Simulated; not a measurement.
This input was run:

```
crystal:
  lattice:
    - [0.0, 2.2158, 2.2158]
    - [2.2158, 0.0, 2.2158]
    - [2.2158, 2.2158, 0.0]
  atoms:
    - { symbol: Ti, position: [0.0, 0.0, 0.0] }
    - { symbol: H, position: [0.25, 0.25, 0.25] }
    - { symbol: H, position: [0.75, 0.75, 0.75] }
kpoints:
  mp_grid: { grid: [13, 13, 13] }
  band_path:
    path:
      - [0.0, 0.0, 0.0]
      - [0.5, 0.0, 0.5]
      - [0.625, 0.25, 0.625]
      - [0.375, 0.375, 0.75]
      - [0.0, 0.0, 0.0]
      - [0.5, 0.5, 0.5]
      - [0.5, 0.25, 0.75]
      - [0.5, 0.0, 0.5]
    npoints: 8
scf:
  occupations: { method: fermi_dirac, width: 0.03 }
hamiltonian:
  xc: pbe
  pseudopotentials: { kind: all_electron, datasets: crystal }
output:
  forces: true
  stress: true
  eigenvalues: true
  efg: { contact_densities: true }
```

Predict the main features of the band structure. The path is Γ–X–U–K–Γ–L–W–X.

A metal: 2 bands cross the Fermi level along this path. The last band that the electron count would fill rises to 0.28 eV above the Fermi level between Γ and X, leaving holes there, and the next band dips to 0.26 eV below it at Γ, holding electrons: an overlap of 0.54 eV. At X the nearest levels lie 2.98 eV below and 2.37 eV above the Fermi level.

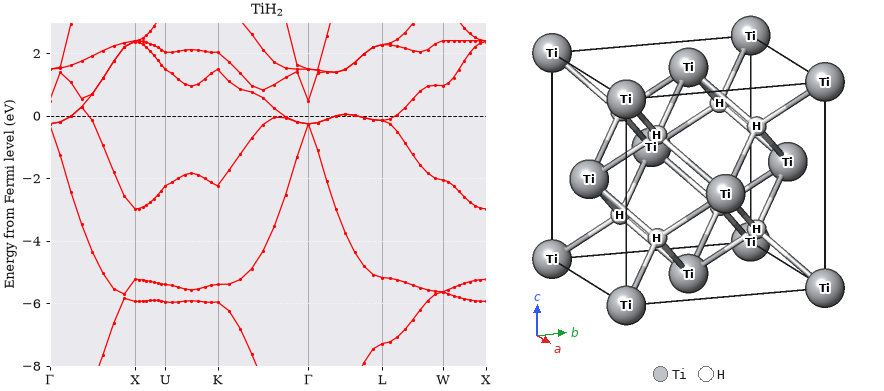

Band structure, beside the structure. Energies are counted from the Fermi level. The path runs straight from each named point to the next.

Source: calculation with the program.

The run behind this (3 atoms in its input) took 8.7 s on one thread (processor not recorded). The program was a development build.
